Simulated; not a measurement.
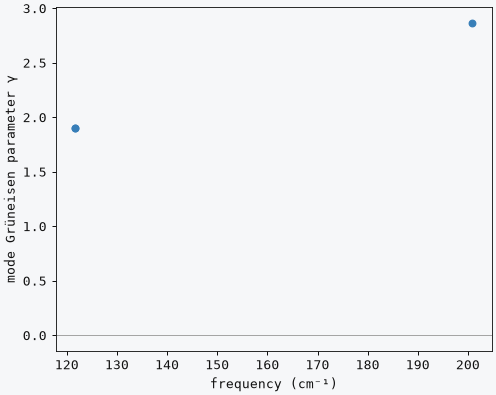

Plotted: mode Grüneisen parameters against frequency for Ir, space group P6_3/mmc (No. 194).

Structure:
```
CELL_PARAMETERS angstrom
2.72132 0.00000 0.00000
-1.36066 2.35673 0.00000
0.00000 0.00000 4.41002
ATOMIC_POSITIONS crystal
Ir 0.66667 0.33333 0.75000
Ir 0.33333 0.66667 0.25000
```

Calculation: mode Grüneisen parameters, minus d ln(frequency) over d ln(volume), from cells at 0.98 and 1.02 times the rest volume with shape and atoms relaxed, modes matched by rank; plane waves with PAW datasets, Γ-centred k mesh. Level: PBEsol, no spin polarisation.

- wave cutoff: 420 eV
- k mesh: 18×18×10
- occupations: Fermi–Dirac
- smearing width: 0.15 eV
- phonon method: linear response
- q mesh: 1×1×1

Q: What range do the mode Grüneisen parameters cover, and does any mode soften under pressure?

A: They run from 1.90 to 2.87; none is negative, so every mode shown stiffens under compression.

Note: metal sensitive to the k mesh.

Run times: 6 timed runs behind this took 24 to 68 s of wall time each (median 48 s), on one thread of Intel Xeon Platinum 8488C (Sapphire Rapids). The hosts were shared, so the times are rough. The program was a development build.
